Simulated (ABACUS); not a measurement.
# Geometry relaxation of AlAs (part 1 of 2)

System: AlAs (F-43m, 2 atoms in the cell).
Method: Kohn-Sham DFT of a periodic cell, LDA, GBRV ultrasoft 1.5 LDA, no spin polarisation (ABACUS 3.10.1).

The structure derives from an entry of the Crystallography Open Database.

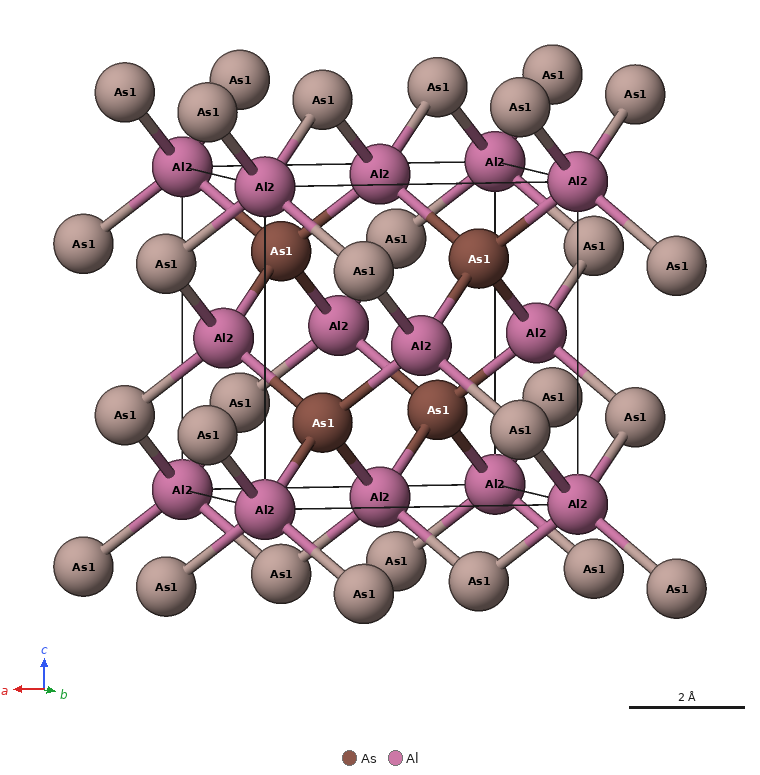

Fig. 1: The starting structure (ball-and-stick view of the cell 4 times as large as that of the calculation, set on its symmetry axes, seen at an oblique angle; neighbours outside the cell are drawn fainter; atoms are numbered from 1 in the order of the input). Near neighbours in the crystal (not all of them lie inside the picture): As has 4 Al at 2.45 Å; Al has 4 As at 2.45 Å.

Input
```
INPUT_PARAMETERS
suffix              AlAs
calculation         cell-relax
basis_type          pw
pseudo_dir          ./
symmetry            1
dft_functional      pz
ecutwfc             40
pseudo_rcut         10
nspin               1
nbands              8
ks_solver           dav
smearing_method     fd
smearing_sigma      0.00367493
scf_thr             1e-08
scf_nmax            100
mixing_type         broyden
mixing_beta         0.7
cal_force           1
cal_stress          1
ecutrho             320
relax_nmax          60
force_thr_ev        0.01
relax_method        cg
out_stru            1
stress_thr          1
kpar                4
```

File STRU
```
ATOMIC_SPECIES
As 74.9216 as_lda_v1.uspp.F.UPF
Al 26.9815 al_lda_v1.uspp.F.UPF

LATTICE_CONSTANT
1.8897261246

LATTICE_VECTORS
0.0000000000 2.8304000000 2.8304000000
2.8304000000 0.0000000000 2.8304000000
2.8304000000 2.8304000000 0.0000000000

ATOMIC_POSITIONS
Direct

As
0.0
1
0.7500000000 0.7500000000 0.7500000000 1 1 1

Al
0.0
1
0.0000000000 0.0000000000 0.0000000000 1 1 1
```

File KPT
```
K_POINTS
0
Gamma
6 6 6 0 0 0
```

Hardware: 4 threads of Intel Xeon (Sapphire Rapids), 16 GiB of memory available, shared host.

Launched with:
```bash
OMP_NUM_THREADS=1 mpirun -np 4 abacus > log
```

Log
```
ABACUS v3.10.1

               Atomic-orbital Based Ab-initio Computation at UStc

 ------------------------------------------------------------------------------------

 READING GENERAL INFORMATION
                           global_out_dir = OUT.AlAs/
                           global_in_card = INPUT
                               pseudo_dir = ./
                              orbital_dir =
                                    DSIZE = 4
                                    GSIZE = 1

 READING UNITCELL INFORMATION
                                    ntype = 2
                  lattice constant (Bohr) = 1.88973
              lattice constant (Angstrom) = 1

 READING ATOM TYPE 1
                               atom label = As
                      L=0, number of zeta = 1
                      L=1, number of zeta = 1
                      L=2, number of zeta = 1
             number of atom for this type = 1

 READING ATOM TYPE 2
                               atom label = Al
                      L=0, number of zeta = 1
                      L=1, number of zeta = 1
                      L=2, number of zeta = 1
             number of atom for this type = 1

                        TOTAL ATOM NUMBER = 2
DIRECT COORDINATES
    atom                   x                   y                   z     mag                  vx                  vy                  vz
taud_As1            0.7500000000        0.7500000000        0.7500000000  0.0000        0.0000000000        0.0000000000        0.0000000000
taud_Al1            0.0000000000        0.0000000000        0.0000000000  0.0000        0.0000000000        0.0000000000        0.0000000000

                          Volume (Bohr^3) = 306.034
                             Volume (A^3) = 45.3495

 Lattice vectors: (Cartesian coordinate: in unit of a_0)
                   +0             +2.8304             +2.8304
              +2.8304                  +0             +2.8304
              +2.8304             +2.8304                  +0
 Reciprocal vectors: (Cartesian coordinate: in unit of 2 pi/a_0)
            -0.176653           +0.176653           +0.176653
            +0.176653           -0.176653           +0.176653
            +0.176653           +0.176653           -0.176653
 The esolver type has been set to : ksdft_pw

                PAO radial cut off (Bohr) = 10

 Read in pseudopotential file is as_lda_v1.uspp.F.UPF
                     pseudopotential type = US
          exchange-correlation functional = PZ
                 nonlocal core correction = 1
                        valence electrons = 5
                                     lmax = 2
                           number of zeta = 2
                     number of projectors = 6
                           L of projector = 0
                           L of projector = 0
                           L of projector = 1
                           L of projector = 1
                           L of projector = 2
                           L of projector = 2
                PAO radial cut off (Bohr) = 10

 Read in pseudopotential file is al_lda_v1.uspp.F.UPF
                     pseudopotential type = US
          exchange-correlation functional = PZ
                 nonlocal core correction = 1
                        valence electrons = 3
                                     lmax = 2
                           number of zeta = 2
                     number of projectors = 3
                           L of projector = 0
                           L of projector = 1
                           L of projector = 2
     initial pseudo atomic orbital number = 8

 SETUP THE ELECTRONS NUMBER
            electron number of element As = 5
      total electron number of element As = 5
            electron number of element Al = 3
      total electron number of element Al = 3
            AUTOSET number of electrons:  = 8
                           occupied bands = 4
                                   NBANDS = 8
                                   NLOCAL = 18

 SETUP THE PLANE WAVE BASIS
 energy cutoff for charge/potential (unit:Ry) = 160
            fft grid for charge/potential = [ 32, 32, 32 ]
                        fft grid division = [ 1, 1, 1 ]
        big fft grid for charge/potential = [ 45, 45, 45 ]
                                     nbxx = 91125
                                     nrxx = 32768

 SETUP PLANE WAVES FOR CHARGE/POTENTIAL
                    number of plane waves = 10417
                         number of sticks = 637

 PARALLEL PW FOR CHARGE/POTENTIAL
     PROC   COLUMNS(POT)             PW
        1            637          10417
 --------------- sum -------------------
        1            637          10417
                            number of |g| = 156
                                  max |g| = 14.355
                                  min |g| = 0

 energy cutoff for dense charge/potential (unit:Ry) = 320
      fft grid for dense charge/potential = [ 45, 45, 45 ]
                                     nrxx = 91125

 SETUP PLANE WAVES FOR dense CHARGE/POTENTIAL
                    number of plane waves = 29603
                         number of sticks = 1261

 PARALLEL PW FOR dense CHARGE/POTENTIAL
     PROC   COLUMNS(POT)             PW
        1           1261          29603
 --------------- sum -------------------
        1           1261          29603
                            number of |g| = 311
                                  max |g| = 28.8036
                                  min |g| = 0

----------- Double Check Mixing Parameters Begin ------------
mixing_type: broyden
mixing_beta: 0.7
mixing_gg0: 1
mixing_gg0_min: 0.1
mixing_ndim: 8
----------- Double Check Mixing Parameters End ------------

 LATTICE VECTORS: (CARTESIAN COORDINATE: IN UNIT OF A0)
                   +0             +2.8304             +2.8304
              +2.8304                  +0             +2.8304
              +2.8304             +2.8304                  +0
                       right hand lattice = 1
                                   NORM_A = 4.00279
                                   NORM_B = 4.00279
                                   NORM_C = 4.00279
                           ALPHA (DEGREE) = 60
                           BETA  (DEGREE) = 60
                           GAMMA (DEGREE) = 60

 The lattice vectors have been changed (STRU_SIMPLE.cif)

(for optimal symmetric configuration:)
                             BRAVAIS TYPE = 3
                     BRAVAIS LATTICE NAME = 03. Cubic F (face-centered)
                                    ibrav = 3
                                    IBRAV = 3
                                  BRAVAIS = FACE CENTERED CUBIC
                       LATTICE CONSTANT A = 5.6608
Original cell was already a primitive cell.
                        ROTATION MATRICES = 48
              PURE POINT GROUP OPERATIONS = 24
                   SPACE GROUP OPERATIONS = 24
                                       C2 = 3
                                       C3 = 8
                                       C4 = 0
                                       C6 = 0
                                       S1 = 6
                                       S3 = 0
                                       S4 = 6
                                       S6 = 0
                              POINT GROUP = T_d
                                       C2 = 3
                                       C3 = 8
                                       C4 = 0
                                       C6 = 0
                                       S1 = 6
                                       S3 = 0
                                       S4 = 6
                                       S6 = 0
               POINT GROUP IN SPACE GROUP = T_d

 SETUP K-POINTS
                                    nspin = 1
                   Input type of k points = Monkhorst-Pack(Gamma)
                                   nkstot = 216
                       right hand lattice = 1
(for reciprocal lattice: )
                             BRAVAIS TYPE = 2
                     BRAVAIS LATTICE NAME = 02. Cubic I (body-centered)
                                    ibrav = 2
                       right hand lattice = 1
(for k-lattice: )
                             BRAVAIS TYPE = 2
                     BRAVAIS LATTICE NAME = 02. Cubic I (body-centered)
                                    ibrav = 2
                       right hand lattice = 1
                        ROTATION MATRICES = 48
                               nkstot_ibz = 16
K-POINTS REDUCTION ACCORDING TO SYMMETRY
     IBZ    DIRECT_X    DIRECT_Y    DIRECT_Z  WEIGHT  ibz2bz
       1  0.00000000  0.00000000  0.00000000  0.0046       0
       2  0.16666667  0.16666667  0.16666667  0.0370       1
       3  0.33333333  0.33333333  0.33333333  0.0370       2
       4  0.50000000  0.50000000  0.50000000  0.0185       3
       5  0.16666667  0.16666667  0.00000000  0.0278       7
       6  0.33333333  0.33333333  0.16666667  0.1111       8
       7  0.50000000  0.50000000  0.33333333  0.1111       9
       8  0.50000000  0.33333333  0.33333333  0.1111      10
       9  0.33333333  0.16666667  0.16666667  0.0556      11
      10  0.33333333  0.33333333  0.00000000  0.0278      14
      11  0.50000000  0.50000000  0.16666667  0.1111      15
      12 -0.33333333  0.33333333  0.33333333  0.0556      16
      13  0.50000000  0.50000000  0.00000000  0.0139      21
      14  0.50000000  0.33333333  0.16666667  0.1111      51
      15  0.50000000  0.33333333 -0.33333333  0.1111      52
      16  0.50000000  0.33333333 -0.16666667  0.0556      58

                               nkstot now = 16
[... K-POINTS DIRECT COORDINATES: 16 rows ...]

           k-point number in this process = 4
       minimum distributed K point number = 4
[... stars of the k points ...]

[... K-POINTS CARTESIAN COORDINATES: 4 rows ...]

[... K-POINTS DIRECT COORDINATES: 4 rows ...]

 SETUP PLANE WAVES FOR WAVE FUNCTIONS
     energy cutoff for wavefunc (unit:Ry) = 40
              fft grid for wave functions = [ 32, 32, 32 ]
                    number of plane waves = 1639
                         number of sticks = 187

 PARALLEL PW FOR WAVE FUNCTIONS
     PROC   COLUMNS(POT)             PW
        1            187           1639
 --------------- sum -------------------
        1            187           1639

 SETUP NONLOCAL PSEUDOPOTENTIALS IN PLANE WAVE BASIS
 As non-local projectors:
 projector 1 L=0
 projector 2 L=0
 projector 3 L=1
 projector 4 L=1
 projector 5 L=2
 projector 6 L=2
 Al non-local projectors:
 projector 1 L=0
 projector 2 L=1
 projector 3 L=2
      TOTAL NUMBER OF NONLOCAL PROJECTORS = 27

 Init Non-Local PseudoPotential table :
 Init Non-Local-Pseudopotential done.

                                     npwx = 1315

 Make real space PAO into reciprocal space.
       max mesh points in Pseudopotential = 713
     dq(describe PAO in reciprocal space) = 0.01
                                    max q = 1272

 number of pseudo atomic orbitals for As is 2
WARNING: norm of atomic wavefunction # 2 of atomic type As is 0.999965, renormalized

 number of pseudo atomic orbitals for Al is 2
WARNING: norm of atomic wavefunction # 1 of atomic type Al is 0.99999, renormalized
WARNING: norm of atomic wavefunction # 2 of atomic type Al is 0.998923, renormalized

 -------------------------------------------
 STEP OF RELAXATION : 1
 -------------------------------------------
                                 init_chg = atomic

 PW ALGORITHM --------------- ION=   1  ELEC=   1--------------------------------

 Notice: Threshold on eigenvalues was too large.
 hsover_error=0.08 > DRHO=0.0692113
 Origin diag ethr = 0.01
 New diag ethr = 0.000865141

 Density error is 0.0691052365484
                          Error Threshold = 0.000865140660389
----------------------------------------------------------
     Energy           Rydberg                 eV
----------------------------------------------------------
 E_KohnSham     -46.5072750561       -632.7639392165
 E_Harris       -46.1950891800       -628.5164324667
 E_Fermi        0.3631127784         4.9404028032
----------------------------------------------------------

 PW ALGORITHM --------------- ION=   1  ELEC=   2--------------------------------

 Density error is 0.00402895352513
                          Error Threshold = 0.000863815456856
----------------------------------------------------------
     Energy           Rydberg                 eV
----------------------------------------------------------
 E_KohnSham     -46.5169235216       -632.8952133245
 E_Harris       -46.4796833399       -632.3885346586
 E_Fermi        0.3873361335         5.2699784569
----------------------------------------------------------

 PW ALGORITHM --------------- ION=   1  ELEC=   3--------------------------------

 Density error is 0.000368308042362
                          Error Threshold = 5.03619190642e-05
----------------------------------------------------------
     Energy           Rydberg                 eV
----------------------------------------------------------
 E_KohnSham     -46.5172693370       -632.8999183835
 E_Harris       -46.4905351839       -632.5361815706
 E_Fermi        0.3874484821         5.2715070380
----------------------------------------------------------

 PW ALGORITHM --------------- ION=   1  ELEC=   4--------------------------------

 Density error is 4.71726677911e-06
                          Error Threshold = 4.60385052952e-06
----------------------------------------------------------
     Energy           Rydberg                 eV
----------------------------------------------------------
 E_KohnSham     -46.5172968271       -632.9002924064
 E_Harris       -46.5157504437       -632.8792527806
 E_Fermi        0.3892339322         5.2957993327
----------------------------------------------------------

 PW ALGORITHM --------------- ION=   1  ELEC=   5--------------------------------

 Density error is 3.54498368345e-07
                          Error Threshold = 5.89658347389e-08
----------------------------------------------------------
     Energy           Rydberg                 eV
----------------------------------------------------------
 E_KohnSham     -46.5173037059       -632.9003859961
 E_Harris       -46.5177841460       -632.9069227196
 E_Fermi        0.3894312962         5.2984846074
----------------------------------------------------------

 PW ALGORITHM --------------- ION=   1  ELEC=   6--------------------------------

 Density error is 1.44664103264e-08
                          Error Threshold = 4.43122960431e-09
----------------------------------------------------------
     Energy           Rydberg                 eV
----------------------------------------------------------
 E_KohnSham     -46.5173037707       -632.9003868784
 E_Harris       -46.5174267143       -632.9020596114
 E_Fermi        0.3894280625         5.2984406107
```
